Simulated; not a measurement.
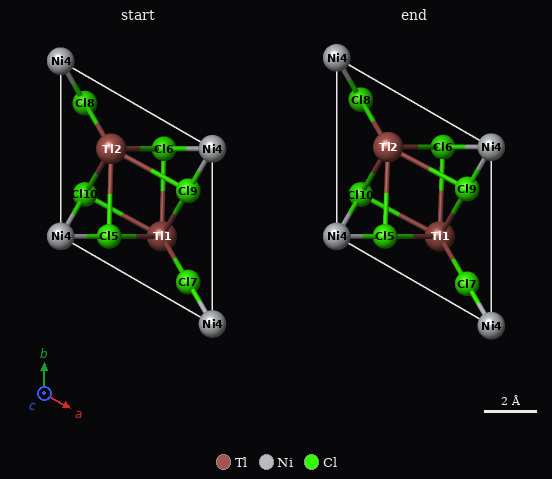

The structure of solid TlNiCl3 (built on the database type) before (left) and after (right) a relaxation, at one scale.

The picture is a ball-and-stick view of the cell of the calculation, seen along the c axis.

Case: structure listed in a database for this formula (P6_3/mmc, No. 194).

Theory: DFT PBE, scalar-relativistic, plane waves, PAW. (plane-wave cutoff 420 eV; k-point mesh 6 × 6 × 6; occupations gaussian; smearing width 0.02 eV; collinear spin; cell and atoms relaxed; force threshold 0.01 eV/Å; at most 80 steps)

> What changed between the two?

The largest moves relative to the cell, 0.040 Å, are those of Cl atoms. Ni and Tl stay in place. The drawn cell changes as follows: a = b 6.861 → 6.991 Å (+1.9 %), c 5.861 → 5.947 Å (+1.5 %); the volume changes by +5.4 %. Some distances before and after: Cl–Tl 3.585 → 3.666 Å, Cl–Tl 3.431 → 3.498 Å, Cl–Ni 2.396 → 2.407 Å. The space group stays P6_3/mmc (No. 194). Over 3 accepted moves (4 points after the start) the energy falls by 4.3 meV per atom. The largest force component goes from 0.025 to 0.00076 eV/Å. Pressure: 1.07 GPa at the start and 0.00 GPa at the end. The SCF was repeated once at an unchanged geometry on a basis and grid sized afresh for the cell, which shifted the energy by 0.2 meV per atom at most. Cost: 7.6 min on 1 thread of Arm Neoverse V1 (shared host), peak memory 0.96 GiB.
